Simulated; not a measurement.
# Sr₂MnO₄: what the fields show

```yaml
crystal:
  lattice:
    - [-3.76857, -3.76857, 0.00000]
    - [0.00000, 0.00000, -12.43520]
    - [3.76857, -3.76857, 0.00000]
  atoms:
    - { symbol: Sr, position: [0.50000, 0.14400, 0.00000] }
    - { symbol: Sr, position: [0.00000, 0.64400, 0.00000] }
    - { symbol: Sr, position: [0.50000, 0.64400, 0.50000] }
    - { symbol: Sr, position: [0.00000, 0.14400, 0.50000] }
    - { symbol: Sr, position: [0.50000, 0.35600, 0.50000] }
    - { symbol: Sr, position: [0.00000, 0.85600, 0.50000] }
    - { symbol: Sr, position: [0.50000, 0.85600, 0.00000] }
    - { symbol: Sr, position: [0.00000, 0.35600, 0.00000] }
    - { symbol: Mn, position: [0.50000, 0.50000, 0.00000] }
    - { symbol: Mn, position: [0.00000, 0.00000, 0.00000] }
    - { symbol: Mn, position: [0.50000, 0.00000, 0.50000] }
    - { symbol: Mn, position: [0.00000, 0.50000, 0.50000] }
    - { symbol: O, position: [0.75000, 0.00000, 0.75000] }
    - { symbol: O, position: [0.25000, 0.50000, 0.75000] }
    - { symbol: O, position: [0.75000, 0.50000, 0.25000] }
    - { symbol: O, position: [0.25000, 0.00000, 0.25000] }
    - { symbol: O, position: [0.75000, 0.00000, 0.25000] }
    - { symbol: O, position: [0.25000, 0.50000, 0.25000] }
    - { symbol: O, position: [0.75000, 0.50000, 0.75000] }
    - { symbol: O, position: [0.25000, 0.00000, 0.75000] }
    - { symbol: O, position: [0.50000, 0.34300, 0.00000] }
    - { symbol: O, position: [0.00000, 0.84300, 0.00000] }
    - { symbol: O, position: [0.50000, 0.84300, 0.50000] }
    - { symbol: O, position: [0.00000, 0.34300, 0.50000] }
    - { symbol: O, position: [0.50000, 0.15700, 0.50000] }
    - { symbol: O, position: [0.00000, 0.65700, 0.50000] }
    - { symbol: O, position: [0.50000, 0.65700, 0.00000] }
    - { symbol: O, position: [0.00000, 0.15700, 0.00000] }
```

Space group I4/mmm; computed pressure about 4 GPa in this cell; spin-polarised.

The calculation used DFT, PAW plane waves, PBE.

The density is the valence pseudo-density of a PAW calculation; it isn't the true density close to the nuclei.

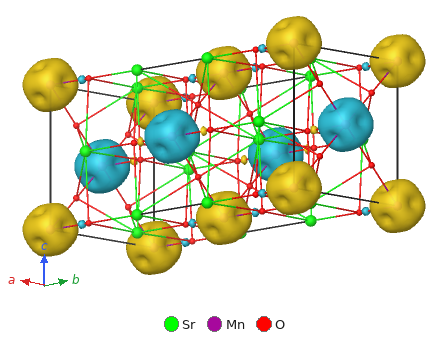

Figure 1. Isosurfaces of the spin density (up minus down) at +0.1 (yellow) and −0.1 e/Å³ (cyan), seen at an oblique angle. Sticks mark near contacts.

### Which atoms carry the moments, and with what signs?

The largest spin moments sit on Mn: +2.3 μB (×2) and −2.3 μB (×2) in one cell of 28 atoms: antiferromagnetic in this solution, which needn't be the ground state, with every nearest magnetic neighbour opposed. The cell of the calculation (14 atoms) carries 0.0 μB of net spin moment.

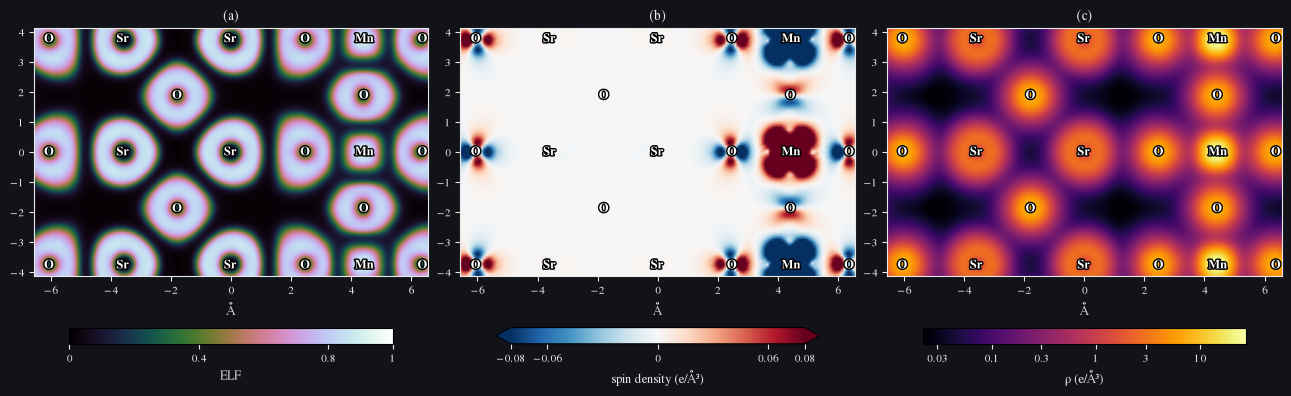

Figure 2. (a) ELF; (b) spin density (up minus down); (c) valence electron density on the (101) plane of the cell of the magnetic structure.

### What does the map show?

The plane passes through Sr, Mn and O nuclei.
Mn–O (1.88 Å): the density is about 0.78 e/Å³ at the midpoint; the ELF peaks at about 0.80 in the valence shell of O, 0.6 Å from its nucleus, and is about 0.20 at the midpoint; no shared electron pair shows on this line.
Sr–O (2.47 Å): ρ at the midpoint is about 0.27 e/Å³; the ELF is about 0.10 at the midpoint: a closed-shell, largely ionic contact.
Mn–O (1.95 Å): ρ at the midpoint is about 0.72 e/Å³; the ELF peaks at about 0.80 in the valence shell of O, 0.6 Å from its nucleus, and is about 0.25 at the midpoint: no shared electron pair shows on this line.
Sr–O (2.60 Å): ρ at the midpoint is about 0.21 e/Å³; the ELF is about 0.10 at the midpoint: a closed-shell, largely ionic contact.
Between the atoms the lowest density in this plane is 0.02 e/Å³.
The features right at Sr and Mn lie inside the PAW spheres, where the map follows smoothed inner orbitals and isn't to be read closely.

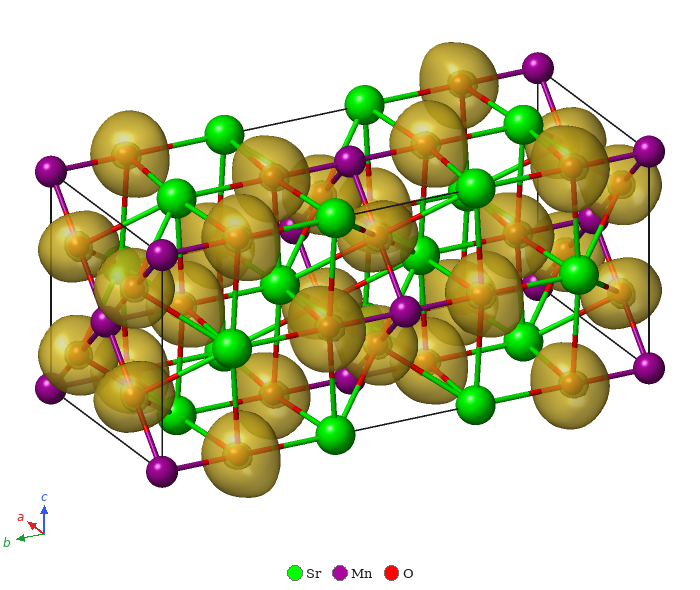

Figure 3. Isosurface of the electron localisation function at 0.65 (yellow), seen at an oblique angle. Core shells and regions of very low density are left out. Sticks mark near contacts.

### Identify the bonds, lone pairs and shells in this picture.

The ELF exceeds this value in 16 regions wrapped around O (the valence shell of each), counted in one cell of 28 atoms. Any copies at cell faces, edges or corners count once.

### Which way does charge flow, and how much by Bader's partition?

Electrons move from Sr and Mn towards O. Bader charges: Sr +1.55, Mn +1.83 and O −1.29 to −1.17 e.

The run behind this (14 atoms in its input) needed 1.7 min of wall time on 2 threads of AMD EPYC 9R45 (Zen 5), with a peak memory of 1.8 GiB. Launch command: `dft run input.yaml --threads 2 --pin off --max-ram 5120MiB --backend cpu --events-out ev --progress --plain --runs-dir out`. The host was shared, so the time is rough. The program was a development build.
